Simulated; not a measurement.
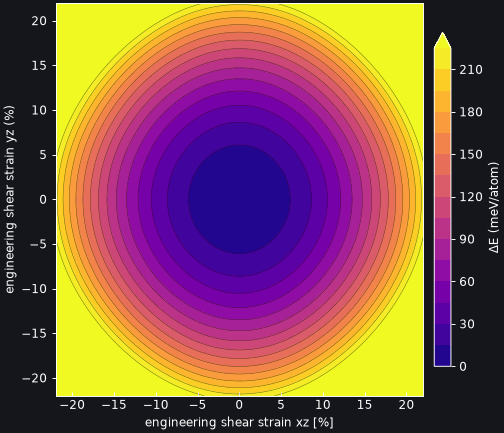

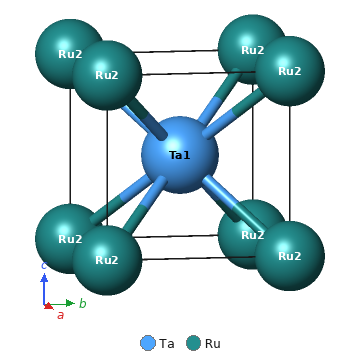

Energy landscape of TaRu (Pm-3m, No. 221; 2 atoms in the cell). The energy is mapped over two homogeneous strains (x, y and z along the cube axes). First axis: engineering shear strain xz. Second axis: engineering shear strain yz. Nothing is relaxed (symmetry fixes all fractional coordinates). The scan uses a 9 × 9 grid; 15 points were computed and 66 follow by symmetry. Points are written as (first, second). Energies are in meV/atom, from the lowest grid point. Level of theory: DFT PBE, scalar-relativistic, plane waves, PAW. Settings: cutoff 420 eV, k-mesh 14×14×14, gaussian smearing 0.15 eV, no spin polarisation.

In the figure: filled contours, one colour for all values above the top of the scale. Between grid points the surface is interpolated. The second picture is the structure at the lowest point

**Describe this landscape.**

The lowest grid point is at (0.0 %, 0.0 %). It is the only kind of minimum in the scanned range. The highest grid point, (−22.0 %, −22.0 %), lies 516 meV/atom above the lowest. Round the minimum the contours are nearly round: the two directions are equally stiff and uncoupled.

The values on the grid:

```csv
"second ↓, first →",−22.0,−16.5,−11.0,−5.5,0.0,5.5,11.0,16.5,22.0
22.0,516,381,288,233,214,233,288,381,516
16.5,381,262,179,131,114,131,179,262,381
11.0,288,179,106,63,49,63,106,179,288
5.5,233,131,63,25,12,25,63,131,233
0.0,214,114,49,12,0,12,49,114,214
−5.5,233,131,63,25,12,25,63,131,233
−11.0,288,179,106,63,49,63,106,179,288
−16.5,381,262,179,131,114,131,179,262,381
−22.0,516,381,288,233,214,233,288,381,516
```

Time for the 15 points that were run: 5 min on 1 thread of Arm Neoverse V2 (shared host).
